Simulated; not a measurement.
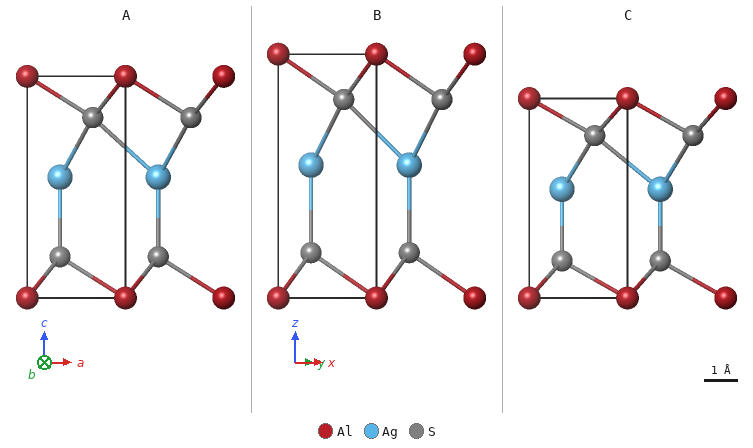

Solid AlAgS2 (P3m1): the cell is strained along z alone, with the atoms kept at their fractional coordinates. x, y and z are the Cartesian axes of the input. The picture is a ball-and-stick view of the cell of the calculation, repeated 2 × 1 × 1 with one cell outlined, seen along the b axis.

These are results of an electronic-structure code, DFT PBE, scalar-relativistic, plane waves, PAW, not measurements. (plane-wave cutoff 420 eV; k-point mesh 9 × 9 × 4; occupations gaussian; smearing width 0.05 eV; no spin polarisation). Energies (free energies at the smearing named) are counted from the cell as listed in its source, which wasn't relaxed.

Question: Order these geometries by energy, lowest first.

Answer: Lowest first: A (the strain 0.00, 0.0 meV/atom), B (the strain 0.10, 56.2 meV/atom), C (the strain −0.10, 180.8 meV/atom). Over the whole scan: of the computed points the lowest is at the strain 0.025, −3.0 meV/atom. The end points stand at 180.8 meV/atom (−0.10) and 56.2 meV/atom (0.10). The unrelaxed reference is under a pressure of 3.4 GPa, which tilts the curve. The distortion keeps the space group P3m1. At the strain −0.10 the cell of the drawing goes c 6.840 → 6.156 Å.

Cost: 10 of the runs behind this (PBE single point; inputs of 4 atoms) took 2.5 to 3.3 s of wall time each (median 2.7 s), on one thread (processor not recorded). Launch command: `dft run input.yaml --threads 1 --pin off --max-ram 1228MiB --backend cpu --events-out ev --progress --plain --runs-dir out`. The program was a development build.
